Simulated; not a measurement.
Single-point calculation, with input and output: Al4Ga5P9 (part 1 of 2)

System: Al4Ga5P9 (slab, 18 atoms in the cell).
Method: DFT PBEsol, scalar-relativistic, plane waves, PAW, no spin polarisation.

The structure derives from a Materials Project entry. It belongs to a series of runs on one base structure; here: (1 0 2) slab cut from the bulk. Figures and captions count atoms from 1; the log counts them from 0 in places.

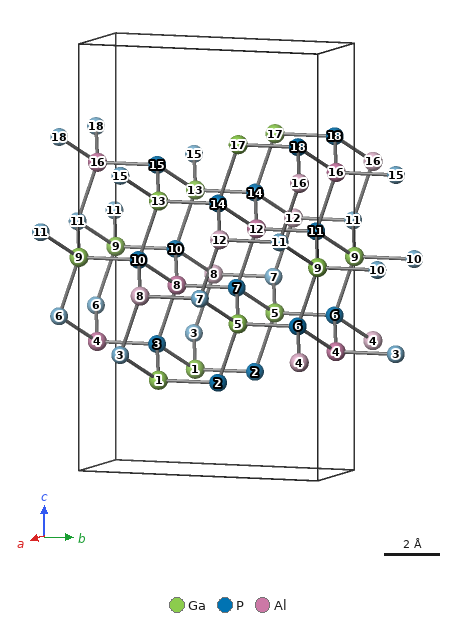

Fig. 1: The structure (ball-and-stick view of the cell of the calculation, with the vacuum cut short, seen slightly off an axis; neighbours outside the cell are drawn fainter; atoms are numbered from 1 in the order of the input). An atom can appear more than once, as a periodic image.

The input:
```yaml
crystal:
  lattice:
    - [3.8590823659, 0.0, 0.0]
    - [0.0, 9.4497706319, 0.0]
    - [0.0, 0.0, 23.9079172783]
  atoms:
    - { symbol: Ga, position: [0.0, 0.3335458619, 0.3137036118] }
    - { symbol: P, position: [0.0, 0.5834387815, 0.3137635247] }
    - { symbol: P, position: [0.5, 0.2504258734, 0.3602103068] }
    - { symbol: Al, position: [0.5, 0.0003187929, 0.3602702197] }
    - { symbol: Ga, position: [0.0, 0.6670917239, 0.4068368277] }
    - { symbol: P, position: [0.0, 0.9169846434, 0.4068967406] }
    - { symbol: P, position: [0.5, 0.5839717353, 0.4533435227] }
    - { symbol: Al, position: [0.5, 0.3338646549, 0.4534034356] }
    - { symbol: Ga, position: [0.0, 0.0006375858, 0.4999700436] }
    - { symbol: P, position: [0.0, 0.2505305054, 0.5000299564] }
    - { symbol: P, position: [0.5, 0.9175175973, 0.5464767386] }
    - { symbol: Al, position: [0.5, 0.6674105168, 0.5465366515] }
    - { symbol: Ga, position: [0.0, 0.3341834478, 0.5931032594] }
    - { symbol: P, position: [0.0, 0.5840763673, 0.5931631723] }
    - { symbol: P, position: [0.5, 0.2510634592, 0.6396099545] }
    - { symbol: Al, position: [0.5, 0.0009563787, 0.6396698674] }
    - { symbol: Ga, position: [0.0, 0.6677293097, 0.6862364753] }
    - { symbol: P, position: [0.0, 0.9176222292, 0.6862963882] }
basis:
  ecutwfc: 420
kpoints:
  mp_grid: { grid: [7, 3, 1] }
hamiltonian:
  xc: pbesol
scf:
  occupations: { method: gaussian, width: 0.05 }
output:
  forces: true
  stress: true
  eigenvalues: true
  write_density: true
  write_potential: true
  elf: true
  volumetric_format: npy
efield:
  axis: 3
  dipole_correction: true
  ramp_width: 0.04
```

Hardware: 2 threads of AMD EPYC (Zen 3), 32 GiB of memory available, shared host.

Launched with:
```bash
dft run input.yaml --threads 2 --pin off --max-ram 5120MiB --backend cpu --events-out ev --progress --plain --runs-dir out
```

Output:
```
Engine: dft, x86_64-unknown-linux-gnu
Pseudopotentials: kind: paw
Pseudopotential: Ga, paw, valence charge 13, recommended cutoff 420 eV (normal), Ga.paw
Pseudopotential: P, paw, valence charge 5, recommended cutoff 420 eV (normal), P.paw
Pseudopotential: Al, paw, valence charge 3, recommended cutoff 420 eV (normal), Al.paw
Functional definition: PBEsol
  exchange = pbesol_x
  correlation = pbesol_c
Crystal: 18 atoms, lattice volume = 871.861 Å³
Basis set: ecut = 420 eV, 17009 PW (Γ), exchange–correlation on 54×128×320 points (8 copies of the dense FFT grid, shifted against one another)
Bands: 79, of which v1, the nominal top of the filled ones, is band 61 counted from 1 (60 counted from 0)
Symmetry: 2 space group operations
Space group: Pm (ITA 6), of the structure as read, at distance tolerance 9.6e-5 Å
k-points: 8 of 21 (time reversal used)
Non-local potential: Ga, projectors of the file, l = 0: 2, l = 1: 2, l = 2: 3, l = 3: 1
Non-local potential: P, projectors of the file, l = 0: 2, l = 1: 2, l = 2: 2
Non-local potential: Al, projectors of the file, l = 0: 2, l = 1: 2, l = 2: 1
PAW form: soft (Blöchl's): semilocal exchange-correlation on the pseudo side does not see the compensation charge
PAW frozen core: Ga, regenerated for the run's functional, and the local potential with it (the file was generated under x = pbe(κ = 0.804, μ = 0.2195149727645171), c = pbe(β = 0.06672455060314922))
PAW frozen core: P, regenerated for the run's functional, and the local potential with it (the file was generated under x = pbe(κ = 0.804, μ = 0.2195149727645171), c = pbe(β = 0.06672455060314922))
PAW frozen core: Al, regenerated for the run's functional, and the local potential with it (the file was generated under x = pbe(κ = 0.804, μ = 0.2195149727645171), c = pbe(β = 0.06672455060314922))
PAW one-centre angular grid: Ga, 590 points (default); XC on 64 Gauss nodes
PAW one-centre angular grid: P, 110 points (default); XC on 64 Gauss nodes
PAW one-centre angular grid: Al, 110 points (default); XC on 64 Gauss nodes
Initial density: superposition of atomic densities (neutral atoms: chi_scale 0, normalization atom), corrected by the library's trained network
Initial wavefunctions: pseudopotential atomic-orbital guess
Functional: x = pbesol(κ = 0.804, μ = 0.12345679012345678), c = pbesol(β = 0.046)
SCF iter   1: F=—  HF=-27474.939778 eV  |F-HF|=—  |Δ(HF+E_count)|=         —  Δρ=2.73e-3  dr2=4.92e-1  ethr=1.77e-3  p=-0.168 e·Å  D=-3.49e-2 V/Å  ΔV_dip=0.83 eV  dr2_dipole=2.45e-1  V_vac-E_F(+/−)=5.24/4.41 eV  ⟨swp⟩=9.1  Hψ=3318  notcnv=0  defer=51
efield: sawtooth ramp at fractional position 0.9800 (placed from the atoms, in the widest stretch of the axis that holds none; the zero of the levels goes with the place), width 0.0400; the density the first Hamiltonian is built on has a dipole p = -0.168 e·Å; the dipole correction subtracts the counter field D = -3.49e-2 V/Å, which shifts the + side's vacuum level by +0.83 eV against the − side's; the planar-averaged density in the ramp window peaks in size at 2.7e-5 e/Å³
preconditioner: auto → LDOS  [metal: Δε(μ)=0.037 eV  Ē_g=11.765 eV  σ=0.050 eV  W_gap=0.40  n_scr=112 (ndim 8)  ℏωp=13.9 eV  f_vac=0.505  D(μ)=13.72/eV (n_scr^D=54)  β→1.0]
SCF iter   2: F=—  HF=-27474.905080 eV  |F-HF|=—  |Δ(HF+E_count)|=   3.47e-2  Δρ=1.21e-3  dr2=4.76e-2  ethr=4.03e-4  p=-0.220 e·Å  D=-4.56e-2 V/Å  ΔV_dip=1.09 eV  dr2_dipole=1.60e-2  V_vac-E_F(+/−)=5.37/4.28 eV  ⟨swp⟩=2.8  Hψ=949  notcnv=0  defer=96
SCF iter   3: F=—  HF=-27474.903568 eV  |F-HF|=—  |Δ(HF+E_count)|=   1.51e-3  Δρ=8.56e-4  dr2=1.46e-2  ethr=3.90e-5  p=-0.225 e·Å  D=-4.66e-2 V/Å  ΔV_dip=1.12 eV  dr2_dipole=1.19e-3  V_vac-E_F(+/−)=5.38/4.26 eV  ⟨swp⟩=2.0  Hψ=1032  notcnv=0  defer=96
SCF iter   4: F=—  HF=-27474.899597 eV  |F-HF|=—  |Δ(HF+E_count)|=   3.97e-3  Δρ=2.90e-4  dr2=2.48e-3  ethr=1.20e-5  p=-0.228 e·Å  D=-4.73e-2 V/Å  ΔV_dip=1.13 eV  dr2_dipole=2.42e-4  V_vac-E_F(+/−)=5.39/4.26 eV  ⟨swp⟩=2.0  Hψ=986  notcnv=0  defer=96
SCF iter   5: F=—  HF=-27474.899339 eV  |F-HF|=—  |Δ(HF+E_count)|=   2.58e-4  Δρ=1.56e-4  dr2=1.12e-3  ethr=2.03e-6  p=-0.229 e·Å  D=-4.75e-2 V/Å  ΔV_dip=1.14 eV  dr2_dipole=1.75e-5  V_vac-E_F(+/−)=5.39/4.25 eV  ⟨swp⟩=2.0  Hψ=997  notcnv=0  defer=96
SCF iter   6: F=—  HF=-27474.899261 eV  |F-HF|=—  |Δ(HF+E_count)|=   7.75e-5  Δρ=1.09e-4  dr2=5.21e-4  ethr=9.19e-7  p=-0.230 e·Å  D=-4.77e-2 V/Å  ΔV_dip=1.14 eV  dr2_dipole=2.42e-8  V_vac-E_F(+/−)=5.39/4.25 eV  ⟨swp⟩=2.0  Hψ=992  notcnv=0  defer=96
SCF iter   7: F=—  HF=-27474.899233 eV  |F-HF|=—  |Δ(HF+E_count)|=   2.82e-5  Δρ=7.79e-5  dr2=2.84e-4  ethr=4.27e-7  p=-0.231 e·Å  D=-4.79e-2 V/Å  ΔV_dip=1.14 eV  dr2_dipole=3.26e-5  V_vac-E_F(+/−)=5.39/4.24 eV  ⟨swp⟩=2.2  Hψ=872  notcnv=0  defer=96
SCF iter   8: F=—  HF=-27474.899199 eV  |F-HF|=—  |Δ(HF+E_count)|=   3.42e-5  Δρ=6.02e-5  dr2=1.48e-4  ethr=2.32e-7  p=-0.231 e·Å  D=-4.79e-2 V/Å  ΔV_dip=1.15 eV  dr2_dipole=9.87e-6  V_vac-E_F(+/−)=5.38/4.24 eV  ⟨swp⟩=1.1  Hψ=537  notcnv=0  defer=96
SCF iter   9: F=—  HF=-27474.899186 eV  |F-HF|=—  |Δ(HF+E_count)|=   1.33e-5  Δρ=4.22e-5  dr2=6.02e-5  ethr=1.21e-7  p=-0.231 e·Å  D=-4.79e-2 V/Å  ΔV_dip=1.15 eV  dr2_dipole=6.87e-6  V_vac-E_F(+/−)=5.38/4.24 eV  ⟨swp⟩=2.0  Hψ=654  notcnv=0  defer=96
SCF iter  10: F=—  HF=-27474.899148 eV  |F-HF|=—  |Δ(HF+E_count)|=   3.79e-5  Δρ=2.06e-5  dr2=9.43e-6  ethr=4.93e-8  p=-0.230 e·Å  D=-4.78e-2 V/Å  ΔV_dip=1.14 eV  dr2_dipole=1.65e-6  V_vac-E_F(+/−)=5.38/4.24 eV  ⟨swp⟩=2.0  Hψ=1081  notcnv=0  defer=96
SCF iter  11: F=—  HF=-27474.899147 eV  |F-HF|=—  |Δ(HF+E_count)|=   3.89e-7  Δρ=1.01e-5  dr2=2.07e-6  ethr=7.73e-9  p=-0.230 e·Å  D=-4.78e-2 V/Å  ΔV_dip=1.14 eV  dr2_dipole=2.22e-7  V_vac-E_F(+/−)=5.38/4.24 eV  ⟨swp⟩=2.0  Hψ=1004  notcnv=0  defer=96
SCF iter  12: F=—  HF=-27474.899148 eV  |F-HF|=—  |Δ(HF+E_count)|=   7.08e-7  Δρ=5.09e-6  dr2=7.78e-7  ethr=1.70e-9  p=-0.230 e·Å  D=-4.78e-2 V/Å  ΔV_dip=1.14 eV  dr2_dipole=2.09e-7  V_vac-E_F(+/−)=5.38/4.24 eV  ⟨swp⟩=2.0  Hψ=997  notcnv=0  defer=96
SCF iter  13: F=—  HF=-27474.899148 eV  |F-HF|=—  |Δ(HF+E_count)|=   4.66e-8  Δρ=2.28e-6  dr2=1.88e-7  ethr=6.38e-10  p=-0.230 e·Å  D=-4.77e-2 V/Å  ΔV_dip=1.14 eV  dr2_dipole=1.07e-8  V_vac-E_F(+/−)=5.38/4.24 eV  ⟨swp⟩=2.0  Hψ=971  notcnv=0  defer=96
SCF iter  14: F=-27474.899148 eV  HF=-27474.899148 eV  |F-HF|=9.67e-9  |Δ(HF+E_count)|=   1.41e-8  Δρ=1.30e-6  dr2=3.79e-8  ethr=8.20e-11  p=-0.230 e·Å  D=-4.77e-2 V/Å  ΔV_dip=1.14 eV  dr2_dipole=1.04e-9  V_vac-E_F(+/−)=5.38/4.24 eV  ⟨swp⟩=23.6  Hψ=6310  notcnv=0
SCF 1 converged in 14 iterations: F = -27474.899148 eV  dr2 = 3.79e-8
  greatest PAW one-centre occupation: 0.995 electrons in one spin orbital (limit 2), on the Ga atom at site 16 (counted from 0), in its partial waves of l = 2
```

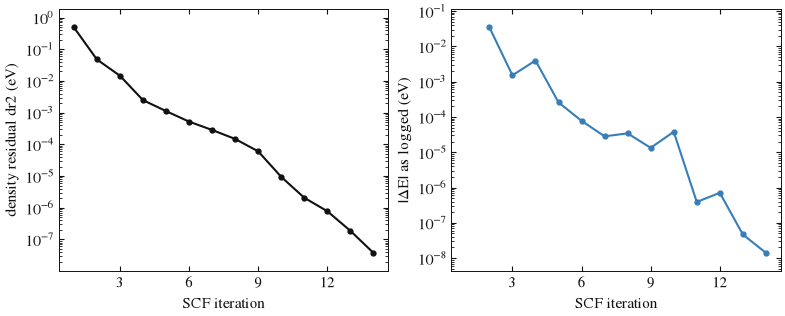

Fig. 2: Convergence of the self-consistent field: density residual dr2 and size of the energy change against the SCF iteration. The residual falls at every step.

```
WARN: The output density's exchange-correlation potential varies sharply where the density is thin. Do not read a vacuum level from v_tot or v_xc, or from such a field of the output density. On a cell that repeats whose density bears no net charge and no dipole along the vacuum's axis use v_es (v_loc + v_h of the components); under efield.dipole_correction with no amplitude use v_es + v_field, which holds any external_charges[].barrier, or the levels of the report's work_function block, which leave it out; under a non-zero efield.amplitude the vacuum is tilted and has no level; on a cell that repeats and bears such a dipole with no correction it is tilted too, and efield.dipole_correction with no amplitude gives each side of its ramp a level where efield: is served; in a cell that repeats whose density bears a net charge (total_charge, or a fill off its count) it is curved and has none; of a slab under crystal.periodic whose density bears no net charge use v_es, which has a level on each side, short of where the two are joined; of another it falls or rises all the way out and has none; of a slab beside external_charges read slab_vacuum_level instead, which it has where they leave it neutral. The grid or the basis barely resolves most such structure, and the values can differ between equally converged runs; as a rule a tighter scf.convergence.dr2_threshold does not remove it. Where the density itself ripples (under the LDA too) a higher basis.ecutwfc lessens it. The files hold the spikes' plane waves up to the density's cutoff. Files: v_tot_of_output_density and the like, and their columns of v_z.tsv (output.write_potential); v_xc_of_output_density and the like, and their columns of v_comp_z.tsv (output.write_potential_components). Measured: with its Gaussian average of σ = 0.25 Å subtracted twice, the exchange-correlation potential is over 0.1 eV at 5 of the grid points where the equally averaged density (valence and model cores) is under 1e-3 e/Å³, and 0.181 eV at the most among them, at an averaged density of 1.6e-8 e/Å³. See output.write_potential in the manual, Limitations
SCF converged after 14 iterations
Free energy (F): -27474.899148 eV
Harris-Foulkes:  -27474.899148 eV  (|F-HF|=9.67e-9)
Internal energy: -27474.878735 eV  (E = F + TS)
E sigma→0 (E₀):  -27474.888941 eV
Entropy (-TS):   -0.020413 eV (-1.134 meV/atom)
Fermi energy:    -0.031729 eV
Dipole field:    D = -0.047725 V/Å  (p = -0.229950 e·Å, saw-weighted, corrected)
Work function:   Φ+ = 5.3815 eV   Φ− = 4.2405 eV
Levels:          The Fermi level and band energies are counted from a zero that moves with the ramp; work functions are not
--- Per-component energies (eV) ---
  E_band       = -1106.137550
  E_kinetic    = 1288.967561
  E_local      = -59920.715880  (includes V_loc(G=0)·N_el)
  E_nonlocal   = 2476.780170
  E_hartree    = 29060.899507
  E_xc         = -1040.059609
  E_vxc        = -940.805954  (∫ρ·V_xc dr)
  E_paw        = -16549.593088  (= ΣΔE_a)
  E_vpaw       = -2132.171727  (= ΣTr[D̂ρ^β])
  E_aug_tail   = -0.000539  (compensation charges beyond the density's cutoff)
  E_efield     = 0.005487  (sawtooth field / dipole correction)
  E_vefield    = 0.007146  (∫n·V_field dr)
  E_ewald      = 17204.031346
  E_core_change = 4.806310  (= ΣΔE_core)
  E_smearing   = -0.020413  (= −TS)
  E_closure    = -0.000000  (closes the sum)
  Σ components = -27474.899148   (vs F -27474.899148, Δ=0.00e0)
```

The PBEsol single point behind this (18 atoms in its input) needed 60 s on 2 threads of AMD EPYC 7R43 (Zen 3). The machine was shared with other jobs. The program was a development build.
